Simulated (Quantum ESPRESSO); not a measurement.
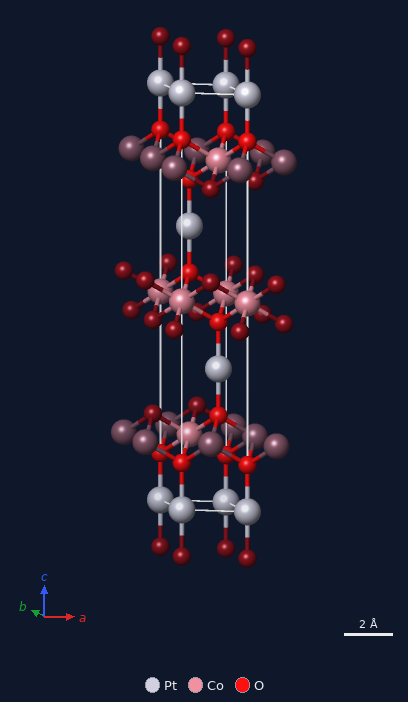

The structure as given in the input (ball-and-stick view of the cell 3 times as large as that of the calculation, set on its symmetry axes, seen slightly off an axis; neighbours outside the cell are drawn fainter).

# Electronic-structure run, with input and output: CoPtO2

System: CoPtO2 (R-3m, 4 atoms in the cell).
Method: Kohn-Sham DFT of a periodic cell, PBEsol, GBRV 1.5 PBEsol, spin-polarised (Quantum ESPRESSO 7.5).

The structure derives from a Materials Project entry.

The program's output:
```
This program is part of the open-source Quantum ESPRESSO suite
     for quantum simulation of materials; please cite
         "P. Giannozzi et al., J. Phys.:Condens. Matter 21 395502 (2009);
         "P. Giannozzi et al., J. Phys.:Condens. Matter 29 465901 (2017);
         "P. Giannozzi et al., J. Chem. Phys. 152 154105 (2020);
          URL
     in publications or presentations arising from this work. More details at

     Message from routine setup:
     using ibrav=0 with symmetry is DISCOURAGED, use correct ibrav instead

     K-points division:     npool     =       2
     Subspace diagonalization in iterative solution of the eigenvalue problem:
     a serial algorithm will be used

     G-vector sticks info
     --------------------
     sticks:   dense  smooth     PW     G-vecs:    dense   smooth      PW
     Sum        2141    1073    373                44229    15653    3139

     Using Slab Decomposition

     bravais-lattice index     =            0
     lattice parameter (alat)  =       8.0000  a.u.
     unit-cell volume          =     276.9264 (a.u.)^3
     number of atoms/cell      =            4
     number of atomic types    =            3
     number of electrons       =        45.00
     number of Kohn-Sham states=           34
     kinetic-energy cutoff     =      56.0000  Ry
     charge density cutoff     =     448.0000  Ry
     scf convergence threshold =      8.0E-10
     mixing beta               =       0.3000
     number of iterations used =            8  plain     mixing
     Exchange-correlation= SLA  PW   PSX  PSC
                           (   1   4  10   8   0   0   0)

     celldm(1)=   8.000000  celldm(2)=   0.000000  celldm(3)=   0.000000
     celldm(4)=   0.000000  celldm(5)=   0.000000  celldm(6)=   0.000000

     crystal axes: (cart. coord. in units of alat)
               a(1) = (   0.333600   0.192604   1.402977 )
               a(2) = (  -0.333600   0.192604   1.402977 )
               a(3) = (   0.000000  -0.385209   1.402977 )

     reciprocal axes: (cart. coord. in units 2 pi/alat)
               b(1) = (  1.498799  0.865332  0.237590 )
               b(2) = ( -1.498799  0.865332  0.237590 )
               b(3) = (  0.000000 -1.730664  0.237590 )

     PseudoPot. # 1 for Pt read from file:
     pt_pbesol_v1.4.uspp.F.UPF
     Pseudo is Ultrasoft + core correction, Zval = 16.0
     Generated by new atomic code, or converted to UPF format
     Using radial grid of  985 points,  6 beta functions with:
                l(1) =   0
                l(2) =   0
                l(3) =   1
                l(4) =   1
                l(5) =   2
                l(6) =   2
     Q(r) pseudized with  8 coefficients,  rinner =    1.300   1.300   1.300
                                                       1.300   1.300

     PseudoPot. # 2 for Co read from file:
     co_pbesol_v1.2.uspp.F.UPF
     Pseudo is Ultrasoft + core correction, Zval = 17.0
     Generated by new atomic code, or converted to UPF format
     Using radial grid of  863 points,  6 beta functions with:
                l(1) =   0
                l(2) =   0
                l(3) =   1
                l(4) =   1
                l(5) =   2
                l(6) =   2
     Q(r) pseudized with  8 coefficients,  rinner =    1.200   1.200   1.200
                                                       1.200   1.200

     PseudoPot. # 3 for O  read from file:
     o_pbesol_v1.2.uspp.F.UPF
     Pseudo is Ultrasoft + core correction, Zval =  6.0
     Generated by new atomic code, or converted to UPF format
     Using radial grid of  737 points,  5 beta functions with:
                l(1) =   0
                l(2) =   0
                l(3) =   1
                l(4) =   1
                l(5) =   2
     Q(r) pseudized with  8 coefficients,  rinner =    0.900   0.900   0.900
                                                       0.900   0.900

     atomic species   valence    mass     pseudopotential
     Pt               16.00   195.08400     Pt( 1.00)
     Co               17.00    58.93320     Co( 1.00)
     O                 6.00    15.99900     O ( 1.00)

     Starting magnetic structure
     atomic species   magnetization
     Pt              0.000
     Co              0.118
     O               0.000

     12 Sym. Ops., with inversion, found

   Cartesian axes

     site n.     atom                  positions (alat units)
         1        Pt     tau(   1) = (   0.0000000   0.0000000   0.0000000  )
         2        Co     tau(   2) = (   0.0000000  -0.0000000   2.1044660  )
         3        O      tau(   3) = (   0.0000000  -0.0000000   0.4724275  )
         4        O      tau(   4) = (  -0.0000000  -0.0000000   3.7365045  )

     number of k points=   146  Fermi-Dirac smearing, width (Ry)=  0.0037

     Number of k-points >= 100: set verbosity='high' to print them.

     Dense  grid:    44229 G-vectors     FFT dimensions: (  80,  80,  80)

     Smooth grid:    15653 G-vectors     FFT dimensions: (  60,  60,  60)

     Check: negative core charge=   -0.000012
     Generating pointlists ...
     new r_m :   0.1949 (alat units)  1.5590 (a.u.) for type    1
     new r_m :   0.1849 (alat units)  1.4790 (a.u.) for type    2
     new r_m :   0.1849 (alat units)  1.4790 (a.u.) for type    3

     Initial potential from superposition of free atoms

     starting charge      43.5000, renormalised to      45.0000

     negative rho (up, down):  9.414E-02 9.414E-02
     Starting wfcs are   33 randomized atomic wfcs +    1 random wfcs

     Self-consistent Calculation

     iteration #  1     ecut=    56.00 Ry     beta= 0.30
     Davidson diagonalization with overlap
     ethr =  1.00E-02,  avg # of iterations =  5.0

     negative rho (up, down):  8.887E-02 8.908E-02

     total energy              =    -571.95955026 Ry
     estimated scf accuracy    <       5.52968833 Ry

     total magnetization       =     1.14 Bohr mag/cell
     absolute magnetization    =     1.46 Bohr mag/cell

     iteration #  2     ecut=    56.00 Ry     beta= 0.30
     Davidson diagonalization with overlap
     ethr =  1.00E-02,  avg # of iterations =  2.1

     negative rho (up, down):  8.911E-02 8.929E-02

     total energy              =    -572.95648532 Ry
     estimated scf accuracy    <       1.27339404 Ry

     total magnetization       =     0.97 Bohr mag/cell
     absolute magnetization    =     1.12 Bohr mag/cell

     iteration #  3     ecut=    56.00 Ry     beta= 0.30
     Davidson diagonalization with overlap
     ethr =  2.83E-03,  avg # of iterations =  1.5

     negative rho (up, down):  8.855E-02 8.878E-02

     total energy              =    -572.91338040 Ry
     estimated scf accuracy    <       5.08327703 Ry

     total magnetization       =     0.94 Bohr mag/cell
     absolute magnetization    =     1.30 Bohr mag/cell

     iteration #  4     ecut=    56.00 Ry     beta= 0.30
     Davidson diagonalization with overlap
     ethr =  2.83E-03,  avg # of iterations =  1.0

     negative rho (up, down):  8.782E-02 8.812E-02

     total energy              =    -573.23337861 Ry
     estimated scf accuracy    <       0.18125479 Ry

     total magnetization       =     0.46 Bohr mag/cell
     absolute magnetization    =     0.81 Bohr mag/cell

     iteration #  5     ecut=    56.00 Ry     beta= 0.30
     Davidson diagonalization with overlap
     ethr =  4.03E-04,  avg # of iterations =  1.1

     negative rho (up, down):  8.717E-02 8.765E-02

     total energy              =    -573.25037558 Ry
     estimated scf accuracy    <       0.05667021 Ry

     total magnetization       =     0.13 Bohr mag/cell
     absolute magnetization    =     0.58 Bohr mag/cell

     iteration #  6     ecut=    56.00 Ry     beta= 0.30
     Davidson diagonalization with overlap
     ethr =  1.26E-04,  avg # of iterations =  1.3

     negative rho (up, down):  8.696E-02 8.743E-02

     total energy              =    -573.25774406 Ry
     estimated scf accuracy    <       0.01809742 Ry

     total magnetization       =     0.02 Bohr mag/cell
     absolute magnetization    =     0.33 Bohr mag/cell

     iteration #  7     ecut=    56.00 Ry     beta= 0.30
     Davidson diagonalization with overlap
     ethr =  4.02E-05,  avg # of iterations =  1.8

     negative rho (up, down):  8.693E-02 8.731E-02

     total energy              =    -573.26091662 Ry
     estimated scf accuracy    <       0.00467986 Ry

     total magnetization       =     0.00 Bohr mag/cell
     absolute magnetization    =     0.20 Bohr mag/cell

     iteration #  8     ecut=    56.00 Ry     beta= 0.30
     Davidson diagonalization with overlap
     ethr =  1.04E-05,  avg # of iterations =  1.6

     negative rho (up, down):  8.705E-02 8.720E-02

     total energy              =    -573.26133729 Ry
     estimated scf accuracy    <       0.00097459 Ry

     total magnetization       =    -0.00 Bohr mag/cell
     absolute magnetization    =     0.10 Bohr mag/cell

     iteration #  9     ecut=    56.00 Ry     beta= 0.30
     Davidson diagonalization with overlap
     ethr =  2.17E-06,  avg # of iterations =  2.7

     negative rho (up, down):  8.711E-02 8.717E-02

     total energy              =    -573.26157512 Ry
     estimated scf accuracy    <       0.00003710 Ry

     total magnetization       =    -0.00 Bohr mag/cell
     absolute magnetization    =     0.03 Bohr mag/cell

     iteration # 10     ecut=    56.00 Ry     beta= 0.30
     Davidson diagonalization with overlap
     ethr =  8.24E-08,  avg # of iterations =  2.0

     negative rho (up, down):  8.714E-02 8.716E-02

     total energy              =    -573.26159141 Ry
     estimated scf accuracy    <       0.00003871 Ry

     total magnetization       =    -0.00 Bohr mag/cell
     absolute magnetization    =     0.01 Bohr mag/cell

     iteration # 11     ecut=    56.00 Ry     beta= 0.30
     Davidson diagonalization with overlap
     ethr =  8.24E-08,  avg # of iterations =  1.2

     negative rho (up, down):  8.715E-02 8.716E-02

     total energy              =    -573.26159528 Ry
     estimated scf accuracy    <       0.00000503 Ry

     total magnetization       =    -0.00 Bohr mag/cell
     absolute magnetization    =     0.00 Bohr mag/cell

     iteration # 12     ecut=    56.00 Ry     beta= 0.30
     Davidson diagonalization with overlap
     ethr =  1.12E-08,  avg # of iterations =  1.0

     negative rho (up, down):  8.715E-02 8.716E-02

     total energy              =    -573.26159603 Ry
     estimated scf accuracy    <       0.00000023 Ry

     total magnetization       =    -0.00 Bohr mag/cell
     absolute magnetization    =     0.00 Bohr mag/cell

     iteration # 13     ecut=    56.00 Ry     beta= 0.30
     Davidson diagonalization with overlap
     ethr =  5.20E-10,  avg # of iterations =  2.2

     negative rho (up, down):  8.716E-02 8.716E-02

     total energy              =    -573.26159626 Ry
     estimated scf accuracy    <       0.00000011 Ry

     total magnetization       =    -0.00 Bohr mag/cell
     absolute magnetization    =     0.00 Bohr mag/cell

     iteration # 14     ecut=    56.00 Ry     beta= 0.30
     Davidson diagonalization with overlap
     ethr =  2.44E-10,  avg # of iterations =  2.0

     negative rho (up, down):  8.715E-02 8.715E-02

     total energy              =    -573.26159630 Ry
     estimated scf accuracy    <       0.00000002 Ry

     total magnetization       =     0.00 Bohr mag/cell
     absolute magnetization    =     0.00 Bohr mag/cell

     iteration # 15     ecut=    56.00 Ry     beta= 0.30
     Davidson diagonalization with overlap
     ethr =  3.52E-11,  avg # of iterations =  1.1

     negative rho (up, down):  8.715E-02 8.715E-02

     total energy              =    -573.26159631 Ry
     estimated scf accuracy    <          1.3E-09 Ry

     total magnetization       =    -0.00 Bohr mag/cell
     absolute magnetization    =     0.00 Bohr mag/cell

     iteration # 16     ecut=    56.00 Ry     beta= 0.30
     Davidson diagonalization with overlap
     ethr =  2.99E-12,  avg # of iterations =  2.3

     negative rho (up, down):  8.715E-02 8.715E-02

     Magnetic moment per site  (integrated on atomic sphere of radius R)
     atom   1 (R=0.195)  charge= 10.8767  magn=  0.0000
     atom   2 (R=0.185)  charge= 14.1045  magn= -0.0000
     atom   3 (R=0.185)  charge=  5.2491  magn= -0.0000
     atom   4 (R=0.185)  charge=  5.2491  magn= -0.0000

     End of self-consistent calculation

     Number of k-points >= 100: set verbosity='high' to print the bands.

     the Fermi energy is    16.1051 ev

!    total energy              =    -573.26159631 Ry
     estimated scf accuracy    <          1.5E-10 Ry
     smearing contrib. (-TS)   =      -0.00026582 Ry
     internal energy E=F+TS    =    -573.26133049 Ry

     The total energy is F=E-TS. E is the sum of the following terms:
     one-electron contribution =    -251.78145981 Ry
     hartree contribution      =     157.03484684 Ry
     xc contribution           =    -103.31450790 Ry
     ewald contribution        =    -375.20020961 Ry

     total magnetization       =     0.00 Bohr mag/cell
     absolute magnetization    =     0.00 Bohr mag/cell

     convergence has been achieved in  16 iterations

     negative rho (up, down):  8.715E-02 8.715E-02

     Forces acting on atoms (cartesian axes, Ry/au):

     atom    1 type  1   force =     0.00000000    0.00000000    0.00000000
     atom    2 type  2   force =     0.00000000    0.00000000    0.00000000
     atom    3 type  3   force =     0.00000000    0.00000000    0.00030434
     atom    4 type  3   force =    -0.00000000    0.00000000   -0.00030434

     Total force =     0.000430     Total SCF correction =     0.000024

     Computing stress (Cartesian axis) and pressure

     negative rho (up, down):  8.715E-02 8.715E-02
          total   stress  (Ry/bohr**3)                   (kbar)     P=      -48.25
  -0.00028254   0.00000000   0.00000000          -41.56        0.00        0.00
  -0.00000000  -0.00028254  -0.00000000           -0.00      -41.56       -0.00
  -0.00000000  -0.00000000  -0.00041897           -0.00       -0.00      -61.63

=------------------------------------------------------------------------------=
   JOB DONE.
=------------------------------------------------------------------------------=
```

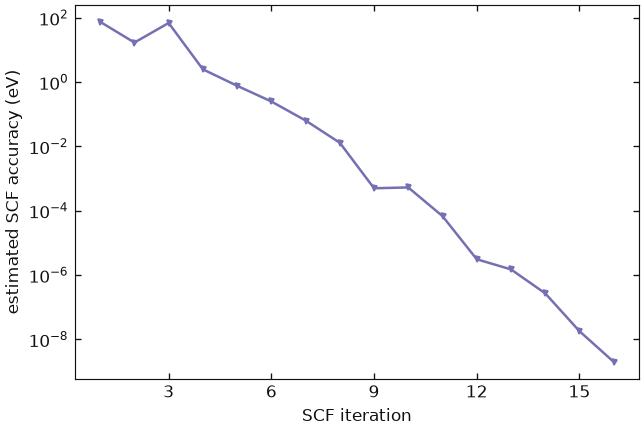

Convergence of the self-consistent field: estimated SCF accuracy against the iteration. The field takes 16 iterations in all.

The run was set up as follows.

The input:
```
&CONTROL
  calculation = 'scf'
  prefix = 'pwscf'
  outdir = './tmp'
  pseudo_dir = './pseudo'
  tprnfor = .true.
  tstress = .true.
  disk_io = 'low'
/
&SYSTEM
  ibrav = 0
  celldm(1) = 8
  nat = 4
  ntyp = 3
  ecutwfc = 56
  ecutrho = 448
  nbnd = 34
  occupations = 'smearing'
  smearing = 'fd'
  degauss = 0.00367493
  nspin = 2
  starting_magnetization(1) = 0
  starting_magnetization(2) = 0.1176
  starting_magnetization(3) = 0
/
&ELECTRONS
  conv_thr = 8d-10
  electron_maxstep = 120
  mixing_beta = 0.3
/
ATOMIC_SPECIES
Pt   195.0840 pt_pbesol_v1.4.uspp.F.UPF
Co    58.9332 co_pbesol_v1.2.uspp.F.UPF
O     15.9990 o_pbesol_v1.2.uspp.F.UPF
CELL_PARAMETERS alat
  0.3336004197181   0.1926042921209   1.4029773455439
 -0.3336004197181   0.1926042921209   1.4029773455439
  0.0000000000000  -0.3852085842419   1.4029773455439
ATOMIC_POSITIONS crystal
Pt     0.0000000000    0.0000000000    0.0000000000
Co     0.5000000000    0.5000000000    0.5000000000
O      0.1122440300    0.1122440300    0.1122440300
O      0.8877559700    0.8877559700    0.8877559700
K_POINTS automatic
11 11 11 0 0 0
```

File bands.in:
```
&CONTROL
  calculation = 'bands'
  prefix = 'pwscf'
  outdir = './tmp'
  pseudo_dir = './pseudo'
  disk_io = 'low'
  verbosity = 'high'
/
&SYSTEM
  ibrav = 0
  celldm(1) = 8
  nat = 4
  ntyp = 3
  ecutwfc = 56
  ecutrho = 448
  nbnd = 34
  occupations = 'smearing'
  smearing = 'fd'
  degauss = 0.00367493
  nspin = 2
  starting_magnetization(1) = 0
  starting_magnetization(2) = 0.1176
  starting_magnetization(3) = 0
/
&ELECTRONS
  conv_thr = 1d-08
  electron_maxstep = 120
  mixing_beta = 0.3
  diago_full_acc = .true.
  startingwfc = 'random'
/
ATOMIC_SPECIES
Pt   195.0840 pt_pbesol_v1.4.uspp.F.UPF
Co    58.9332 co_pbesol_v1.2.uspp.F.UPF
O     15.9990 o_pbesol_v1.2.uspp.F.UPF
CELL_PARAMETERS alat
  0.3336004197181   0.1926042921209   1.4029773455439
 -0.3336004197181   0.1926042921209   1.4029773455439
  0.0000000000000  -0.3852085842419   1.4029773455439
ATOMIC_POSITIONS crystal
Pt     0.0000000000    0.0000000000    0.0000000000
Co     0.5000000000    0.5000000000    0.5000000000
O      0.1122440300    0.1122440300    0.1122440300
O      0.8877559700    0.8877559700    0.8877559700
K_POINTS crystal
60
 0.0000000000  0.0000000000  0.0000000000 1
 0.0555555556  0.0000000000  0.0000000000 1
 0.1111111111  0.0000000000  0.0000000000 1
 0.1666666667  0.0000000000  0.0000000000 1
 0.2222222222  0.0000000000  0.0000000000 1
 0.2777777778  0.0000000000  0.0000000000 1
 0.3333333333  0.0000000000  0.0000000000 1
 0.3888888889  0.0000000000  0.0000000000 1
 0.4444444444  0.0000000000  0.0000000000 1
 0.5000000000  0.0000000000  0.0000000000 1
 0.5000000000  0.0358461994 -0.0358461994 1
 0.5000000000  0.0716923988 -0.0716923988 1
 0.5000000000  0.1075385982 -0.1075385982 1
 0.5000000000  0.1433847976 -0.1433847976 1
 0.5000000000  0.1792309970 -0.1792309970 1
 0.8207690030  0.5000000000  0.1792309970 1
 0.7886921027  0.5000000000  0.2113078973 1
 0.7566152024  0.5000000000  0.2433847976 1
 0.7245383021  0.5000000000  0.2754616979 1
 0.6924614018  0.5000000000  0.3075385982 1
 0.6603845015  0.5000000000  0.3396154985 1
 0.6283076012  0.5000000000  0.3716923988 1
 0.5962307009  0.5000000000  0.4037692991 1
 0.5641538006  0.5000000000  0.4358461994 1
 0.5320769003  0.5000000000  0.4679230997 1
 0.5000000000  0.5000000000  0.5000000000 1
 0.3333333333  0.3333333333  0.3333333333 1
 0.1666666667  0.1666666667  0.1666666667 1
 0.0000000000  0.0000000000  0.0000000000 1
 0.0308741362  0.0000000000 -0.0308741362 1
 0.0617482725  0.0000000000 -0.0617482725 1
 0.0926224087  0.0000000000 -0.0926224087 1
 0.1234965449  0.0000000000 -0.1234965449 1
 0.1543706811  0.0000000000 -0.1543706811 1
 0.1852448174  0.0000000000 -0.1852448174 1
 0.2161189536  0.0000000000 -0.2161189536 1
 0.2469930898  0.0000000000 -0.2469930898 1
 0.2778672260  0.0000000000 -0.2778672260 1
 0.3087413623  0.0000000000 -0.3087413623 1
 0.3396154985  0.0000000000 -0.3396154985 1
 0.6603845015  0.3396154985  0.0000000000 1
 0.6283076012  0.3716923988  0.0000000000 1
 0.5962307009  0.4037692991  0.0000000000 1
 0.5641538006  0.4358461994  0.0000000000 1
 0.5320769003  0.4679230997  0.0000000000 1
 0.5000000000  0.5000000000  0.0000000000 1
 0.6603845015  0.6603845015  0.1792309970 1
 0.6443460513  0.6443460513  0.2113078973 1
 0.6283076012  0.6283076012  0.2433847976 1
 0.6122691510  0.6122691510  0.2754616979 1
 0.5962307009  0.5962307009  0.3075385982 1
 0.5801922507  0.5801922507  0.3396154985 1
 0.5641538006  0.5641538006  0.3716923988 1
 0.5481153504  0.5481153504  0.4037692991 1
 0.5320769003  0.5320769003  0.4358461994 1
 0.5160384501  0.5160384501  0.4679230997 1
 0.5000000000  0.5000000000  0.5000000000 1
 0.5000000000  0.0000000000  0.0000000000 1
 0.6603845015  0.1698077493  0.1698077493 1
 0.8207690030  0.3396154985  0.3396154985 1
```

Run as:
```bash
OMP_NUM_THREADS=1 mpirun -n 2 pw.x -nk 2 -in pw.in > pw.out
OMP_NUM_THREADS=1 mpirun -n 2 pw.x -nk 2 -in bands.in > bands.out
```

Summary:

- outcome: converged
- space group (tolerance 0.01 Å): R-3m (166)
- electrons treated: 45
- free energy: −7799.6214 eV
- Fermi energy of the self-consistent step: 16.105 eV
- gap on the k-point mesh: none (metallic)
- net moment of the cell: 0.00 μB
- integrated absolute moment: 0.00 μB
- pressure: −4.83 GPa
- largest force (length of the vector): 0.008 eV/Å
- hardware: 2 threads of Arm Neoverse V2, 24 GiB of memory available, shared host
- wall time: 17 min (CPU time 34 min)
- peak memory: 0.76 GiB

Remarks:

Notes on the run: negative rho. Spin–orbit coupling is left out, which matters for Pt.
